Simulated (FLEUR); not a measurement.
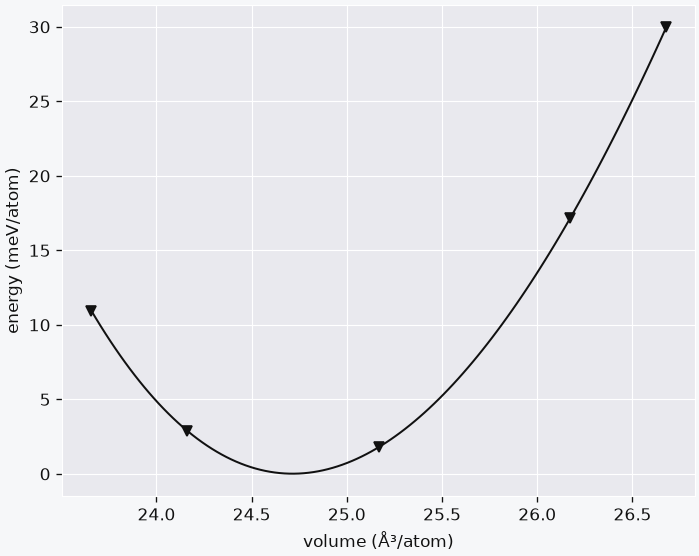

The figure shows the energy against volume.

Method: all-electron LAPW DFT, no spin polarisation; energies at scaled volumes of the given cell, shape and fractions fixed, counted from the fit's minimum, third-order Birch-Murnaghan fit (FLEUR MaX-R8.1 (later development tree)). Level: LDA.

> For which of these solids was it computed?
A. TiAl₃, I4/mmm (No. 139)
B. SiRu, Pm-3m (No. 221)
C. InP, F-43m (No. 216)

C, InP: energy from 1.78 meV/atom to 29.97 meV/atom, V0 24.71 Å³/atom, B0 71.3 GPa. The others give: TiAl₃, energy from 0.33 meV/atom to 43.20 meV/atom, V0 15.12 Å³/atom, B0 117 GPa; SiRu, energy from 3.69 meV/atom to 67.49 meV/atom, V0 12.12 Å³/atom, B0 291 GPa.

For TiAl₃, limits of the calculation: the atomic fractions, and in a volume scan the shape, are frozen while scaling, which makes layered, chain and framework solids too stiff.
